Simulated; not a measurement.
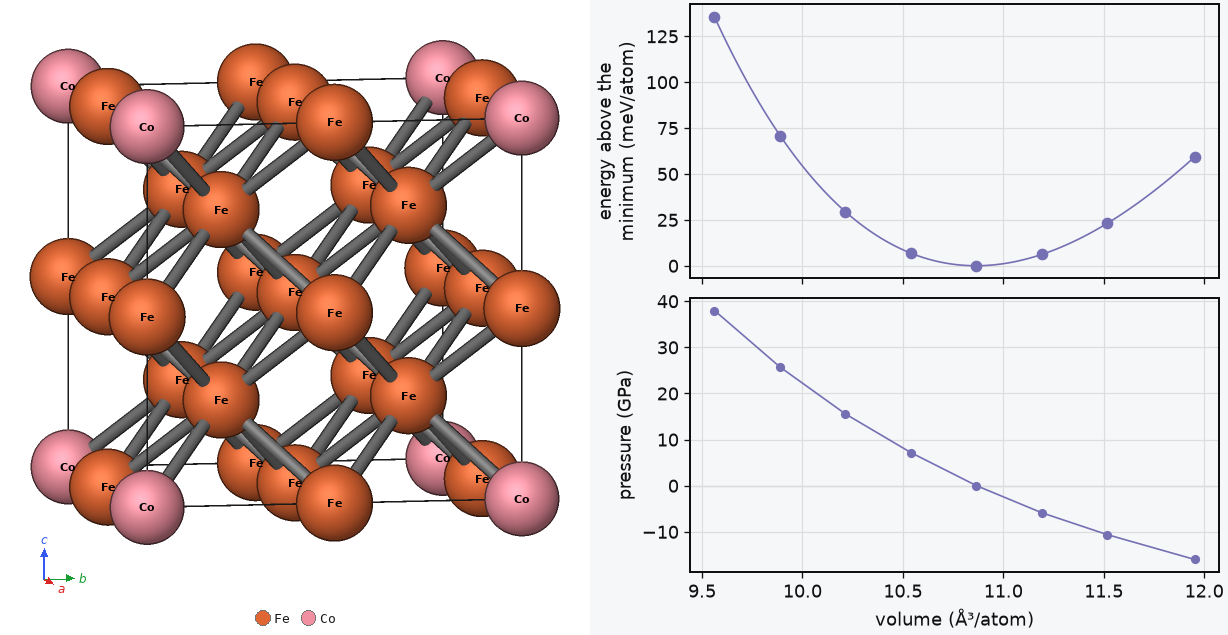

Calculation: third-order Birch-Murnaghan fit to density functional energies at scaled volumes of the given relaxed cell, shape and atoms relaxed at each volume (as far as symmetry leaves them free); energies count from the fitted minimum; plane waves with PAW datasets, Γ-centred k mesh. Level: PBEsol, collinear spin. The state reached is ferromagnetic.

- wave cutoff: 420 eV
- k mesh: 6×6×6
- occupations: Gaussian
- smearing width: 0.1 eV

The given structure:
```cif
data_structure
_symmetry_space_group_name_H-M 'P 1'
_symmetry_Int_Tables_number 1
_cell_length_a 5.5813
_cell_length_b 5.5813
_cell_length_c 5.5813
_cell_angle_alpha 90.000
_cell_angle_beta 90.000
_cell_angle_gamma 90.000
_cell_volume 173.86
loop_
_atom_site_label
_atom_site_type_symbol
_atom_site_fract_x
_atom_site_fract_y
_atom_site_fract_z
_atom_site_occupancy
Fe1 Fe 0.50000 0.50000 0.50000 1
Fe2 Fe 0.50000 0.00000 0.50000 1
Fe3 Fe 0.50000 0.50000 0.00000 1
Fe4 Fe 0.00000 0.50000 0.50000 1
Fe5 Fe 0.50000 0.00000 0.00000 1
Fe6 Fe 0.00000 0.00000 0.50000 1
Fe7 Fe 0.00000 0.50000 0.00000 1
Fe8 Fe 0.24999 0.24999 0.24999 1
Fe9 Fe 0.24999 0.75001 0.24999 1
Fe10 Fe 0.24999 0.24999 0.75001 1
Fe11 Fe 0.75001 0.24999 0.24999 1
Fe12 Fe 0.75001 0.75001 0.24999 1
Fe13 Fe 0.24999 0.75001 0.75001 1
Fe14 Fe 0.75001 0.24999 0.75001 1
Fe15 Fe 0.75001 0.75001 0.75001 1
Co1 Co 0.00000 0.00000 0.00000 1
```

Figure. Energy above the minimum and pressure against volume for Fe₁₅Co, space group Pm-3m (No. 221). The conventional cell is drawn beside the plot.

A third-order Birch–Murnaghan fit gives V0 = 10.86 Å³/atom, B0 = 213 GPa and B′ = 5.3. The energy above the minimum is 135.5 meV/atom at volume 9.562 Å³/atom and 59.3 meV/atom at 11.953 Å³/atom; the lowest computed point is at volume 10.866 Å³/atom (−0.1 meV/atom), and no other minimum shows. The pressure falls from 37.97 GPa at volume 9.562 Å³/atom to −16.01 GPa at 11.953 Å³/atom, and changes sign near 10.87 Å³/atom. The solid is metallic at every point.

Input of one of the runs behind the figure:
```
crystal:
  lattice:
    - [5.582554558, 0.0, 0.0]
    - [0.0, 5.582554558, 0.0]
    - [0.0, 0.0, 5.582554558]
  atoms:
    - { symbol: Fe, position: [0.5, 0.5, 0.5], spin: 2.33 }
    - { symbol: Fe, position: [0.5, 0.0, 0.5], spin: 2.36 }
    - { symbol: Fe, position: [0.5, 0.5, 0.0], spin: 2.36 }
    - { symbol: Fe, position: [0.0, 0.5, 0.5], spin: 2.36 }
    - { symbol: Fe, position: [0.5, 0.0, 0.0], spin: 2.35 }
    - { symbol: Fe, position: [0.0, 0.0, 0.5], spin: 2.35 }
    - { symbol: Fe, position: [0.0, 0.5, 0.0], spin: 2.35 }
    - { symbol: Fe, position: [0.2499609334, 0.2499609334, 0.2499609334], spin: 2.46 }
    - { symbol: Fe, position: [0.2499609334, 0.7500390666, 0.2499609334], spin: 2.46 }
    - { symbol: Fe, position: [0.2499609334, 0.2499609334, 0.7500390666], spin: 2.46 }
    - { symbol: Fe, position: [0.7500390666, 0.2499609334, 0.2499609334], spin: 2.46 }
    - { symbol: Fe, position: [0.7500390666, 0.7500390666, 0.2499609334], spin: 2.46 }
    - { symbol: Fe, position: [0.2499609334, 0.7500390666, 0.7500390666], spin: 2.46 }
    - { symbol: Fe, position: [0.7500390666, 0.2499609334, 0.7500390666], spin: 2.46 }
    - { symbol: Fe, position: [0.7500390666, 0.7500390666, 0.7500390666], spin: 2.46 }
    - { symbol: Co, position: [0.0, 0.0, 0.0], spin: 1.91 }
basis:
  ecutwfc: 420
kpoints:
  mp_grid: { grid: [6, 6, 6] }
hamiltonian:
  xc: pbesol
scf:
  occupations: { method: gaussian, width: 0.1 }
output:
  forces: true
  stress: true
  eigenvalues: true
  populations: true
  write_density: true
  write_potential: true
  elf: true
  volumetric_format: npy
magnetization:
  spin_polarized: true
relax:
  adjacent_minimum: "off"
  f_tol: 0.005
  max_steps: 80
  cell: { stress_tol: 0.05 }
```

Command:
```bash
dft run input.yaml --threads 4 --pin off --max-ram 10240MiB --backend cpu --events-out ev --progress --plain --runs-dir out
```

Wall time of the runs with 16 atoms in the input, where recorded: PBEsol relaxation (7 runs), 2.2 to 3.9 min each; PBEsol cell relaxation, 5.2 min. They ran on 4 threads of Intel Xeon at 2.5 GHz (Skylake/Cascade Lake). The times give a sense of scale, and aren't a controlled comparison. The hosts were shared, so the times are rough. The program was a development build.
